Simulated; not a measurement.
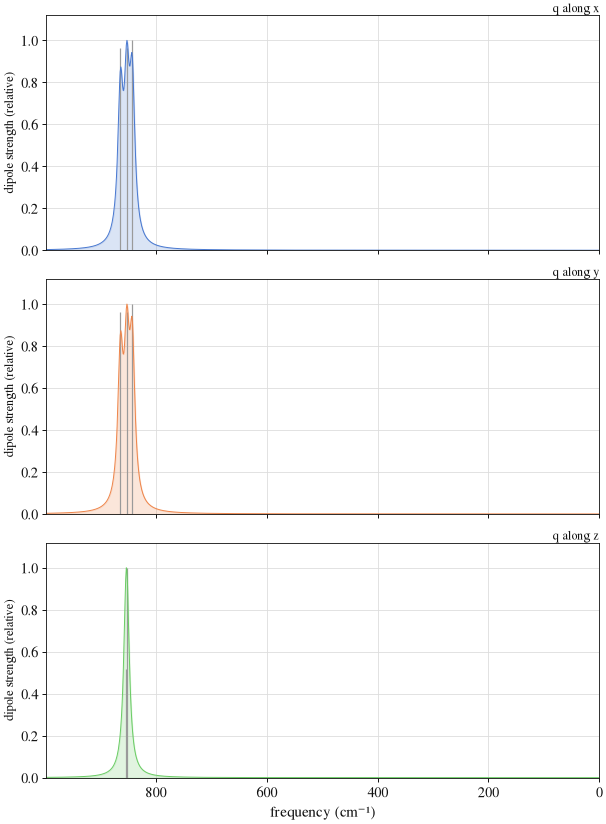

**Figure.** Polar optical modes, transverse and longitudinal, for each direction of approach to the zone centre for BP, space group P6_3mc (No. 186). Lines are broadened by Lorentzians of 11 cm⁻¹ full width; each panel is scaled to its strongest line.

Along x the polar lines lie at 842.6, 852.4, 863.9 cm⁻¹; along y the polar lines lie at 842.6, 852.4, 863.9 cm⁻¹; along z the polar lines lie at 852.4, 854.1 cm⁻¹ (lines above 2 % of the strongest).

Calculation: optical phonons of an insulator on the approach to the zone centre along x, y and z with the field of polar modes, imaginary frequencies are negative; plane waves with PAW datasets. Level: LDA, no spin polarisation.

wave cutoff 420 eV; k mesh 12×12×8; occupations fixed; pressure 8 GPa.

Starting cell:
```
CELL_PARAMETERS angstrom
3.11379 0.00000 0.00000
-1.55690 2.69662 0.00000
0.00000 0.00000 5.17042
ATOMIC_POSITIONS crystal
B 0.66667 0.33333 0.50062
B 0.33333 0.66667 0.00062
P 0.66667 0.33333 0.87438
P 0.33333 0.66667 0.37438
```

Keep in mind: a crossing between the sampled k points may be missed; gap may have closed between mesh points.

The LDA phonon run behind this took 2 min of wall time on one thread of Intel Xeon Platinum 8488C (Sapphire Rapids), with a peak memory of 1 GiB. Command: `dft run input.yaml --threads 1 --pin off --max-ram 3072MiB --backend cpu --events-out ev --progress --plain --runs-dir out`. The host was shared with other jobs. The program was a development build.
